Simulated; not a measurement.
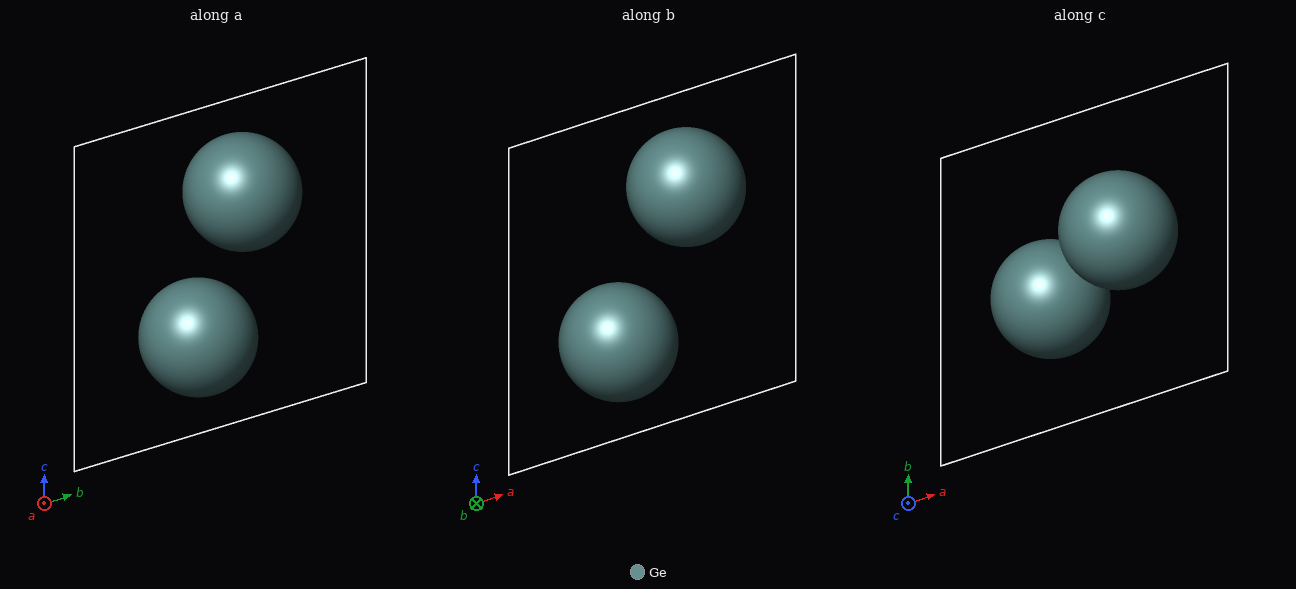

View along the a axis, along the b axis and along the c axis, drawn as a spheres-only model. Atoms at the boundary of the conventional unit cell (the box) are drawn once for each face, edge or corner they touch.

The box has a = 3.99 Å, b = 4.03 Å, c = 4.29 Å, α = 64.38°, β = 63.61°, γ = 63.49°.

> How many atoms make up the cell?

2 (germanium), counting shared atoms by their share.

> What space-group symmetry does the structure have?

P-1 (No. 2), with Ge on 2i.

Provenance: a measured structure from the Crystallography Open Database. The cell was then strained or its atoms displaced on purpose. It was run through an electronic-structure code as a DFT input.

At this level of theory the cell isn't at rest (force components up to 2.7 eV/Å), so its distances can differ from those at equilibrium, the more so the softer the solid.

Cost: the PBEsol single point behind this (2 atoms in its input) needed 16 s of wall time on one thread of virtual AMD Turin (Zen 5), with a peak memory of 0.65 GiB. The host was shared with other jobs. The program was a development build.
